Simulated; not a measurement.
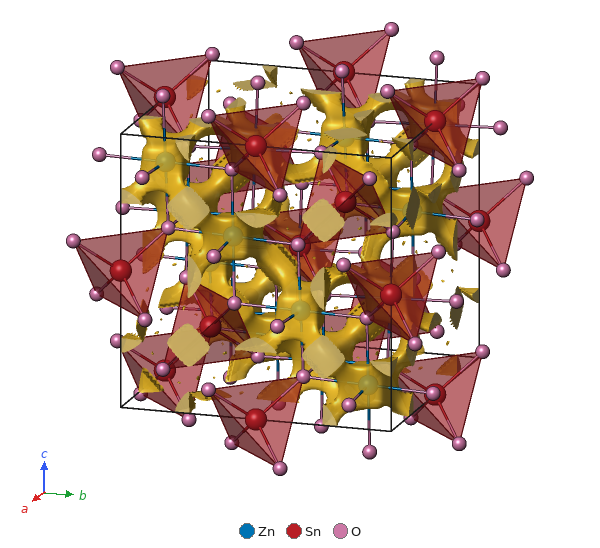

Bond-valence mismatch map for Zn2+ in Zn₂SnO₄ (Fd-3m): the yellow surface encloses the points where |V − 2| < 1.2 v.u. (1×1×1 cells, view slightly off an axis). Pale faces close the region where the drawn box cuts it.

At each point the valence sum V of a Zn2+ ion is computed from the anions within 5 Å (s = exp((R0 − d)/b), R0 fitted to published crystal structures with b = 0.37 Å; R0: Zn2+–O 1.689 Å). Points too close to the other cations are excluded (2.1 Å from Sn). The other Zn2+ ions are ignored. This is an empirical screen for pathways, not an energy calculation.

The cell is taken from coordinates from a relaxation with DFT PBEsol, scalar-relativistic, plane waves, PAW.

```xyz
56
Lattice="8.6369 0.0000 0.0000 0.0000 8.6369 0.0000 0.0000 0.0000 8.6369" Properties=species:S:1:pos:R:3 pbc="T T T"
Zn    5.3981    7.5573    3.2388
Zn    3.2388    1.0796    3.2388
Zn    7.5573    7.5573    1.0796
Zn    1.0796    1.0796    1.0796
Sn    0.0000    0.0000    4.3184
Sn    2.1592    6.4777    2.1592
O     3.1741    1.1444    1.1444
O     1.1444    3.1741    1.1444
O     1.1444    1.1444    3.1741
O     3.1741    3.1741    3.1741
O     7.6220    1.0149    1.0149
O     1.0149    7.6220    1.0149
O     5.3333    1.0149    3.3036
O     3.3036    7.6220    3.3036
Zn    5.3981    3.2388    7.5573
Zn    3.2388    5.3981    7.5573
Zn    7.5573    3.2388    5.3981
Zn    1.0796    5.3981    5.3981
Sn    0.0000    4.3184    0.0000
Sn    2.1592    2.1592    6.4777
O     3.1741    5.4628    5.4628
O     1.1444    7.4925    5.4628
O     1.1444    5.4628    7.4925
O     3.1741    7.4925    7.4925
O     7.6220    5.3333    5.3333
O     1.0149    3.3036    5.3333
O     5.3333    5.3333    7.6220
O     3.3036    3.3036    7.6220
Zn    1.0796    7.5573    7.5573
Zn    7.5573    1.0796    7.5573
Zn    3.2388    7.5573    5.3981
Zn    5.3981    1.0796    5.3981
Sn    4.3184    0.0000    0.0000
Sn    6.4777    6.4777    6.4777
O     7.4925    1.1444    5.4628
O     5.4628    3.1741    5.4628
O     5.4628    1.1444    7.4925
O     7.4925    3.1741    7.4925
O     3.3036    1.0149    5.3333
O     5.3333    7.6220    5.3333
O     1.0149    1.0149    7.6220
O     7.6220    7.6220    7.6220
Zn    1.0796    3.2388    3.2388
Zn    7.5573    5.3981    3.2388
Zn    3.2388    3.2388    1.0796
Zn    5.3981    5.3981    1.0796
Sn    4.3184    4.3184    4.3184
Sn    6.4777    2.1592    2.1592
O     7.4925    5.4628    1.1444
O     5.4628    7.4925    1.1444
O     5.4628    5.4628    3.1741
O     7.4925    7.4925    3.1741
O     3.3036    5.3333    1.0149
O     5.3333    3.3036    1.0149
O     1.0149    5.3333    3.3036
O     7.6220    3.3036    3.3036
```

### What pathways for Zn2+ does the map suggest at this level (counting the regions that come within 0.6 Å of a Zn site)?

The regions form a three-dimensional network.

### At which mismatch do paths open?

From a mismatch of about 0.90 v.u. the regions form a three-dimensional network. These are grid estimates, good to about 0.1 v.u.

### What is the valence sum at the Zn sites themselves?

2.03 v.u., against the formal 2.

Cost: the PBEsol cell relaxation behind this (14 atoms in its input) needed 17 s of wall time on 4 threads of Arm Neoverse V1, with a peak memory of 0.79 GiB. The command was `dft run input.yaml --threads 4 --pin off --max-ram 12288MiB --backend cpu --events-out ev --progress --plain --runs-dir out`. The host was shared with other jobs. The program was a development build.
